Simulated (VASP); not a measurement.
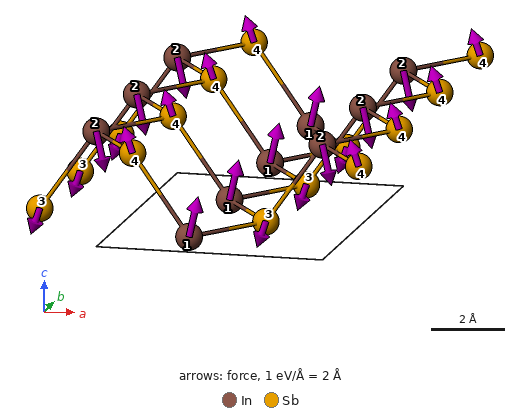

Starting geometry of a slab of composition InSb with the computed forces as purple arrows. A ball-and-stick model of the 1 × 2 repeat of the cell, outlined in the plane, without the vacuum, seen slightly off an axis.

The run lets the atoms move in a fixed cell.

All numbers below come from Kohn-Sham DFT of a periodic cell, PBEsol, VASP PAW PBE potentials, recommended (VASP 6.6.1).

Input
```
SYSTEM = InSb
PREC = Accurate
ENCUT = 520
EDIFF = 1E-6
ISMEAR = 1
SIGMA = 0.1
LREAL = .False.
LASPH = .True.
NELM = 80
ALGO = Normal
ISIF = 2
LWAVE = .False.
LCHARG = .False.
LDIPOL = .True.
IDIPOL = 3
DIPOL = 0.5 0.5 0.500
GGA = PS
IBRION = 2
NSW = 100
EDIFFG = -0.015
```

Command:
```bash
cat potpaw_PBE.64/In_d/POTCAR potpaw_PBE.64/Sb/POTCAR > POTCAR
mpirun -np 1 vasp_std > vasp.out
```

What follows when this structure is relaxed?

Answer. It isn't relaxed: the largest force vector, on In atoms, is 0.60 eV/Å. The atoms end up moving mostly along the starting forces (cosine between the two patterns 0.98). The largest moves relative to the layer's centre, 0.86 Å, are those of In1 and In2. In1 goes at 16° to the normal (+c side). By element the largest moves are In 0.86 Å, Sb 0.43 Å. The cell doesn't change. Some distances before and after: In1–Sb4 2.805 → 2.783 Å, In1–Sb3 2.805 → 2.814 Å. Bond angles that change, for instance: In1–Sb3–In2 109.5° → 91.8°, Sb3–In1–Sb4 109.5° → 125.3°. Over 12 geometry steps the energy falls by 0.864 eV per cell of the calculation. The largest force component goes from 0.59 to 0.0052 eV/Å.

Time and hardware: the PBEsol relaxation behind this (4 atoms in its input) needed 30 min on one MPI rank of AMD EPYC 9R45 (Zen 5). The host was shared, so the time is rough.
